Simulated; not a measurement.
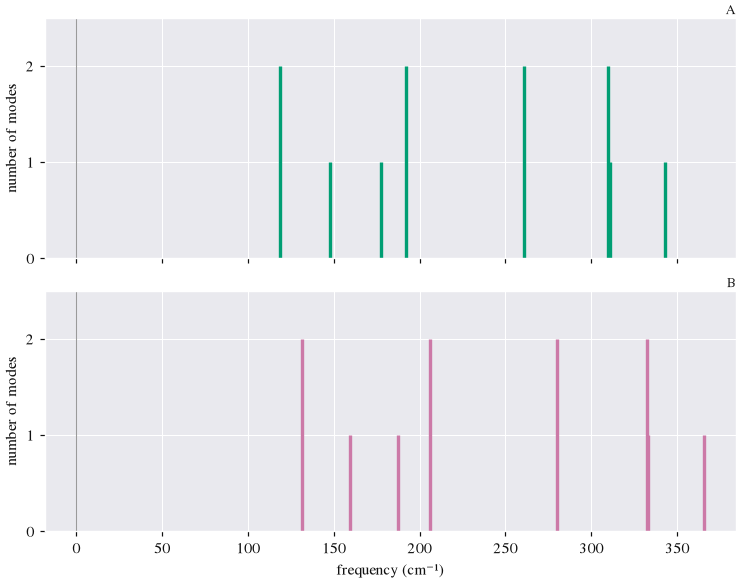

The figure compares two calculations of the zone-centre optical phonon frequencies (the three acoustic modes are left out). The first is for Al₃Cu₂, space group P-3m1 (No. 164).

Cell as given: a = 4.077 Å, b = 4.077 Å, c = 4.958 Å, α = 90.00°, β = 90.00°, γ = 120.00°; 5 atoms.

How it was computed, with an electronic-structure code: harmonic phonon frequencies at the zone centre with atoms at rest in the given cell, without the long-range term of polar modes, the three translations left out, imaginary frequencies are negative; plane waves with PAW datasets, Γ-centred k mesh. Level: PBEsol, no spin polarisation.

| setting | value |
| --- | --- |
| wave cutoff | 420 eV |
| k mesh | 12×12×8 |
| occupations | Fermi–Dirac |
| smearing width | 0.15 eV |
| pressure | 2 GPa |
| phonon method | linear response |

In the second, the cell is expanded by 3.8 % in volume, to 14.81 Å³/atom.

Q: Which of A and B is the second calculation, and what did the change do?

A: A. The highest mode falls from 365.8 to 342.8 cm⁻¹ (−6.3 %) and the lowest optical mode falls from 131.3 to 118.8 cm⁻¹ (−10 %). The shift of the highest mode amounts to a Grüneisen parameter of 1.76.

For both, limits of the calculation: metal sensitive to the k mesh.

Of two timed runs behind this (PBEsol phonon), the shorter took 3 min of wall time and the longer 3.1 min, on 2 threads of Intel Xeon Platinum 8488C (Sapphire Rapids). Launch command: `dft run input.yaml --threads 2 --pin off --max-ram 6144MiB --backend cpu --events-out ev --progress --plain --runs-dir out`. The hosts were shared with other jobs. The program was a development build.
